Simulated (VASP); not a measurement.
NdNiC2 (space group Amm2, No. 38). Coordinates: a cell listed in the Materials Project, as set up for an electronic-structure calculation.

Space group Amm2 (No. 38). a = 3.847 Å, b = 4.511 Å, c = 6.087 Å, α = 90.00°, β = 90.00°, γ = 90.00°
```csv
atom,site,symmetry,x,y,z
Nd,2a,mm2,0.0000,0.5000,0.5039
Ni,2b,mm2,0.5000,0.5000,0.1153
C,4e,m..,0.5000,0.3493,0.8054
```

Bonds are taken as C–C below 1.5 Å and C–Ni below 2.3 Å; Nd is left out of the net, as the electropositive filling of the structure. Simplification: prune 0- and 1-connected atoms, fold 2-connected ones into links.

Derive the underlying net.

The result is a binodal (3,4)-connected, two-periodic (layers) net: C is a 3-connected node; Ni is a 4-connected node, in the ratio 2:1. The layers lie parallel to (100).

```csv
node,links,point symbol,coordination sequence
C,3,3.7^2,3 6 11 14 17 22 23 30 29 38
Ni,4,3.7^3.8^2,4 6 12 12 20 18 28 24 36 30
```

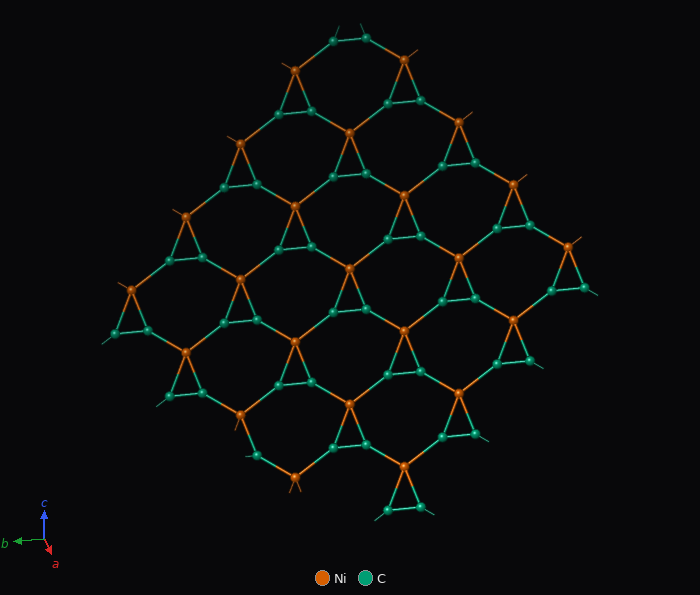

Nodes are coloured by topological kind. One layer is drawn. Edges to nodes outside the piece are drawn as stubs.

Timing: the PBE single point behind this (4 atoms in its input) needed 26 min (wall time) on one MPI rank of AMD EPYC 7571. Command: `mpirun -np 1 vasp_std > vasp.out`. The host was shared with other jobs, which can slow a run.
